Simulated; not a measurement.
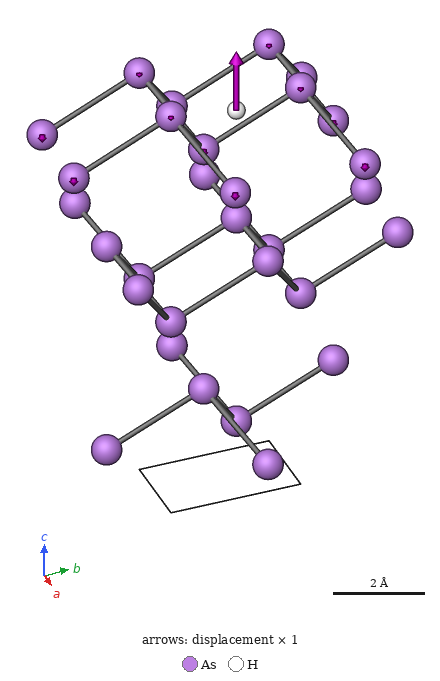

A constrained relaxation of a slab of composition As6H (cut from the R-3m phase). The starting structure is drawn; purple arrows show the displacements, at their true length.

A ball-and-stick model of the cell of the calculation, outlined in the plane, without the vacuum, seen slightly off an axis.

Case: H put at a hollow As-As-As site. The slab is the (0 0 1) face of As with H on it. 3 atoms are held fixed.

All numbers below come from DFT PBE+D3(BJ), scalar-relativistic, plane waves, PAW.

Input
```yaml
crystal:
  lattice:
    - [3.7828824949, 0.0, 0.0]
    - [-1.8914412475, 3.2760723401, 0.0]
    - [0.0, 0.0, 27.0246822174]
  atoms:
    - { symbol: As, position: [0.3333333333, 0.6666666667, 0.3145272877] }
    - { symbol: As, position: [0.6666666667, 0.3333333333, 0.3621548853] }
    - { symbol: As, position: [0.0, 0.0, 0.4391829909] }
    - { symbol: As, position: [0.3333333333, 0.6666666667, 0.4866983554] }
    - { symbol: As, position: [0.6666666667, 0.3333333333, 0.5649327863] }
    - { symbol: As, position: [0.0, 0.0, 0.613282944] }
    - { symbol: H, position: [0.3333333333, 0.6666666667, 0.5777598621] }
basis:
  ecutwfc: 420
kpoints:
  mp_grid: { grid: [9, 9, 1] }
hamiltonian:
  xc: pbe
  dispersion: d3bj
scf:
  occupations: { method: gaussian, width: 0.1 }
output:
  forces: true
  eigenvalues: true
relax:
  adjacent_minimum: "off"
  f_tol: 0.03
  max_steps: 70
  constraints: [{ sites: [0, 1, 2] }]
efield:
  axis: 3
  dipole_correction: true
```

Question: Atoms of which element are displaced furthest, and by how much?

Answer: Hydrogen: up to 1.36 Å, against 0.19 Å for arsenic.

Question: What did the optimiser do to the structure, and how much energy did it gain?

Answer: After 9 geometry steps the energy has fallen by 0.390 eV per cell of the calculation. Largest force component left free by the constraints: 0.55 eV/Å at the start, 0.019 eV/Å at the end. The atom that moves furthest is H7 (1.36 Å along the normal (+c)). By element the largest moves are H 1.36 Å, As 0.19 Å. The cell stays as it was. Some distances before and after: As5–As6 2.545 → 2.589 Å, As3–As4 2.534 → 2.548 Å. Bond angles that change, for instance: As6–As5–As6 96.0° → 93.9°. The run took of the order of 2.7 core-minutes on a shared host.

Limits of the set-up: the periodic images lie only 3.8 Å apart, so the values are limited by the cell's size.
